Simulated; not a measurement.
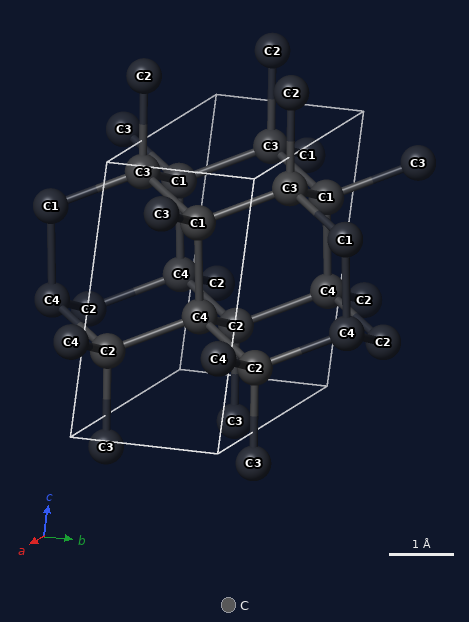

Fig. 1: The structure as given in the input (ball-and-stick view of the cell 2 times as large as that of the calculation, set on its symmetry axes, seen slightly off an axis; neighbours outside the cell are drawn fainter; atoms are numbered from 1 in the order of the input). Near neighbours in the crystal (not all of them lie inside the picture): C has 4 C at 1.55 Å.

# What a change does: single-point calculation on C

System: C (C2/m, 4 atoms in the cell).
Method of run 1: DFT, PBE, dispersion d3bj, plane waves, PAW, no spin polarisation.

The structure derives from an entry of the Crystallography Open Database. Text and figures count atoms from 1; the logs count them from 0 in places.

### Input file, run 1
```yaml
crystal:
  lattice:
    - [0.0, -1.7857375322, -1.7857375322]
    - [-1.7857375322, 0.0, -1.7857375322]
    - [1.7857375322, 1.7857375322, -3.5714750644]
  atoms:
    - { symbol: C, position: [0.7637169666, 0.7431415206, 0.7499999921] }
    - { symbol: C, position: [0.2362830334, 0.2568584794, 0.2500000079] }
    - { symbol: C, position: [0.3887169666, 0.3681415206, 0.8749999921] }
    - { symbol: C, position: [0.8612830334, 0.8818584794, 0.3750000079] }
basis:
  ecutwfc: 420
kpoints:
  mp_grid: { grid: [12, 12, 10] }
hamiltonian:
  xc: pbe
  dispersion: d3bj
scf:
  occupations: { method: gaussian, width: 0.05 }
  algorithm: direct_min
  mixing: { algorithm: msr1, beta: 0.1 }
output:
  forces: true
  eigenvalues: true
  stress: true
```

Command:
```bash
dft run input.yaml --threads 2 --pin off --max-ram 5120MiB --backend cpu --events-out ev --progress --plain --runs-dir out
```

Hardware: 2 threads of Intel Xeon @ 2.50GHz (Skylake/Cascade Lake), 189 GiB of memory available, shared host.

### Output, shortened to warnings, some set-up lines, iterations and results (run 1)
```
Warning: crystal.symmetry: narrowed to the stabiliser of the k-point mesh — unitary ops 4 → 2; excluded 2 operations that carry a point of the 12×12×10 mesh (shift [0, 0, 0]) off the mesh (the run samples exactly the mesh kpoints.mp_grid names, as under crystal.symmetry.detect: false, and its converged state has the mesh's symmetry, not the crystal's; ε∞, the Born charges and the force constants …
Basis set: ecut = 420 eV, 457 PW (Γ), exchange–correlation on 36×36×60 points (8 copies of the dense FFT grid, shifted against one another)
Symmetry: 2 space group operations
k-points: 724 of 1440
Initial density: superposition of atomic densities (neutral atoms: chi_scale 0, normalization atom), corrected by the library's trained network
[...]
SCF iter   1: F=—  HF=-1003.969661 eV  |F-HF|=—  |Δ(HF+E_count)|=         —  Δρ=1.97e-3  dr2=2.71e-4  ethr=1.77e-3  ⟨swp⟩=8.1  Hψ=43711  notcnv=3
SCF iter   2: F=—  HF=-1003.970053 eV  |F-HF|=—  |Δ(HF+E_count)|=   3.92e-4  Δρ=2.79e-4  dr2=1.22e-5  ethr=7.76e-8  ⟨swp⟩=2.1  Hψ=38915  notcnv=0  defer=40
SCF iter   3: F=—  HF=-1003.970049 eV  |F-HF|=—  |Δ(HF+E_count)|=   4.17e-6  Δρ=5.57e-5  dr2=4.92e-7  ethr=7.65e-8  ⟨swp⟩=3.0  Hψ=16726  notcnv=0  defer=19
SCF iter   4: F=-1003.970049 eV  HF=-1003.970049 eV  |F-HF|=8.84e-10  |Δ(HF+E_count)|=   1.78e-7  Δρ=1.74e-6  dr2=1.14e-9  ethr=3.07e-9  ⟨swp⟩=2.0  Hψ=14517  notcnv=0  …
SCF 1 converged in 4 iterations: F = -1003.970049 eV  dr2 = 1.14e-9
  Residual-converged pass: ⟨swp⟩=3.1  Hψ=19914  notcnv=0  max |occ|·‖R‖ = 6.7e-6 eV (tolerance 6.7e-6 eV)  dr2=1.77e-9  dr2_onsite=1.38e-11  max |Δocc| = 0.0e0
SCF converged after 4 iterations
Stability not checked: this state was not tested for a lower state beside it, because a direct minimisation reached the state, and no test of it is asked (direct_minimisation; see scf.lower_state_search)
Free energy (F): -1003.970049 eV
Harris-Foulkes:  -1003.970049 eV  (|F-HF|=8.84e-10)
Internal energy: -1003.970049 eV  (E = F + TS)
E sigma→0 (E₀):  -1003.970049 eV
Fermi energy:    15.336896 eV
--- Per-component energies (eV) ---
  E_band       = 68.700664
  E_kinetic    = 368.477957
  E_local      = -245.179436  (includes V_loc(G=0)·N_el)
  E_nonlocal   = 106.534058
  E_hartree    = 53.582229
  E_xc         = -194.709541
  E_vxc        = -241.713409  (∫ρ·V_xc dr)
  E_paw        = -396.831817  (= ΣΔE_a)
  E_vpaw       = -26.582959  (= ΣTr[D̂ρ^β])
  E_aug_tail   = 0.000036  (compensation charges beyond the density's cutoff)
  E_ewald      = -695.081247
  E_disp       = -0.762287  (pairwise vdW)
  E_smearing   = -0.000000  (= −TS)
  E_closure    = -0.000000  (closes the sum)
  Σ components = -1003.970049   (vs F -1003.970049, Δ=0.00e0)
--- Forces (eV/Å), atoms counted from 1 ---
  atom   1  C     -0.16486465     0.32298355     0.16483941
  atom   2  C      0.15819947    -0.32299705    -0.15822484
  atom   3  C     -0.15819947     0.32299705     0.15822484
  atom   4  C      0.16486465    -0.32298355    -0.16483941
  max |Σ_I F_I| component: 0.00e0 eV/Å
--- Stress (GPa, compression-positive) ---
       -5.237065       0.070533       0.046903
        0.070532      -5.543512      -0.070352
        0.046903      -0.070352      -5.236488
  P = ⅓ Tr σ = -5.3390 GPa (-53.390 kbar)
```

The input of run 2 differs as follows (lines with − go, lines with + come):
```diff
-  dispersion: d3bj
-  algorithm: direct_min
-  mixing: { algorithm: msr1, beta: 0.1 }
+  write_density: true
+  write_potential: true
+  elf: true
+  volumetric_format: npy
```

What does this change do to the results?

The total energies belong to different models, so their difference says nothing on which is more stable or more accurate. The pressure goes from −5.34 to 0.00 GPa. The dispersion correction adds attraction between all atoms, which pulls the cell inwards and lowers the pressure.

### Output, shortened to warnings, some set-up lines, iterations and results (run 2)
```
Warning: crystal.symmetry: narrowed to the stabiliser of the k-point mesh — unitary ops 4 → 2; excluded 2 operations that carry a point of the 12×12×10 mesh (shift [0, 0, 0]) off the mesh (the run samples exactly the mesh kpoints.mp_grid names, as under crystal.symmetry.detect: false, and its converged state has the mesh's symmetry, not the crystal's; ε∞, the Born charges and the force constants …
Basis set: ecut = 420 eV, 457 PW (Γ), exchange–correlation on 36×36×60 points (8 copies of the dense FFT grid, shifted against one another)
Symmetry: 2 space group operations
k-points: 724 of 1440
Initial density: superposition of atomic densities (neutral atoms: chi_scale 0, normalization atom), corrected by the library's trained network
[...]
SCF iter   1: F=—  HF=-1003.207614 eV  |F-HF|=—  |Δ(HF+E_count)|=         —  Δρ=1.95e-3  dr2=2.54e-4  ethr=1.77e-3  ⟨swp⟩=5.8  Hψ=50819  notcnv=0
SCF iter   2: F=—  HF=-1003.207650 eV  |F-HF|=—  |Δ(HF+E_count)|=   3.61e-5  Δρ=9.32e-4  dr2=4.88e-5  ethr=1.59e-6  ⟨swp⟩=2.1  Hψ=18752  notcnv=0
SCF iter   3: F=—  HF=-1003.207761 eV  |F-HF|=—  |Δ(HF+E_count)|=   1.11e-4  Δρ=9.76e-5  dr2=8.80e-7  ethr=3.05e-7  ⟨swp⟩=2.1  Hψ=13988  notcnv=0
SCF iter   4: F=—  HF=-1003.207762 eV  |F-HF|=—  |Δ(HF+E_count)|=   9.63e-7  Δρ=3.88e-5  dr2=5.41e-7  ethr=5.50e-9  ⟨swp⟩=2.0  Hψ=14480  notcnv=0
SCF iter   5: F=—  HF=-1003.207762 eV  |F-HF|=—  |Δ(HF+E_count)|=   1.10e-7  Δρ=1.84e-5  dr2=1.15e-7  ethr=3.38e-9  ⟨swp⟩=2.1  Hψ=13176  notcnv=0
SCF iter   6: F=-1003.207762 eV  HF=-1003.207762 eV  |F-HF|=2.28e-9  |Δ(HF+E_count)|=   3.20e-8  Δρ=3.36e-6  dr2=3.34e-9  ethr=6.25e-10  ⟨swp⟩=7.6  Hψ=43897  notcnv=0
SCF 1 converged in 6 iterations: F = -1003.207762 eV  dr2 = 3.34e-9
SCF converged after 6 iterations
Free energy (F): -1003.207762 eV
Harris-Foulkes:  -1003.207762 eV  (|F-HF|=2.28e-9)
Internal energy: -1003.207762 eV  (E = F + TS)
E sigma→0 (E₀):  -1003.207762 eV
Fermi energy:    15.336892 eV
--- Per-component energies (eV) ---
  E_band       = 68.700559
  E_kinetic    = 368.478093
  E_local      = -245.179723  (includes V_loc(G=0)·N_el)
  E_nonlocal   = 106.534161
  E_hartree    = 53.582327
  E_xc         = -194.709565
  E_vxc        = -241.713436  (∫ρ·V_xc dr)
  E_paw        = -396.831842  (= ΣΔE_a)
  E_vpaw       = -26.582982  (= ΣTr[D̂ρ^β])
  E_aug_tail   = 0.000036  (compensation charges beyond the density's cutoff)
  E_ewald      = -695.081247
  E_smearing   = -0.000000  (= −TS)
  E_closure    = -0.000000  (closes the sum)
  Σ components = -1003.207762   (vs F -1003.207762, Δ=0.00e0)
--- Forces (eV/Å), atoms counted from 1 ---
  atom   1  C     -0.16481582     0.32290924     0.16479058
  atom   2  C      0.15814888    -0.32292542    -0.15817467
  atom   3  C     -0.15814888     0.32292542     0.15817467
  atom   4  C      0.16481582    -0.32290924    -0.16479058
  max |Σ_I F_I| component: 0.00e0 eV/Å
--- Stress (GPa, compression-positive) ---
        0.102287       0.070372       0.046681
        0.070372      -0.204339      -0.070189
        0.046681      -0.070189       0.102864
  P = ⅓ Tr σ = 0.0003 GPa (0.003 kbar)
```

### The two runs side by side

| quantity | run 1 | run 2 |
| --- | --- | --- |
| outcome | converged | converged |
| free energy per atom (eV) | −250.9925 | −250.8019 |
| gap on the mesh (eV) | 4.16 | 4.16 |
| pressure (GPa) | −5.34 | 0.00 |
| largest force (eV/Å) | 0.398 | 0.398 |
| irreducible k-points | 724 | 724 |
| plane waves at Γ | 457 | 457 |
| SCF iterations | – | 6 |
| wall time (shared host) | 22 s | 16 s |

For both runs: Warnings: the k-point mesh lowers the symmetry that the run can use. For run 1: The cell is under a tension of 5.3 GPa at this level, so it is not at its equilibrium volume.
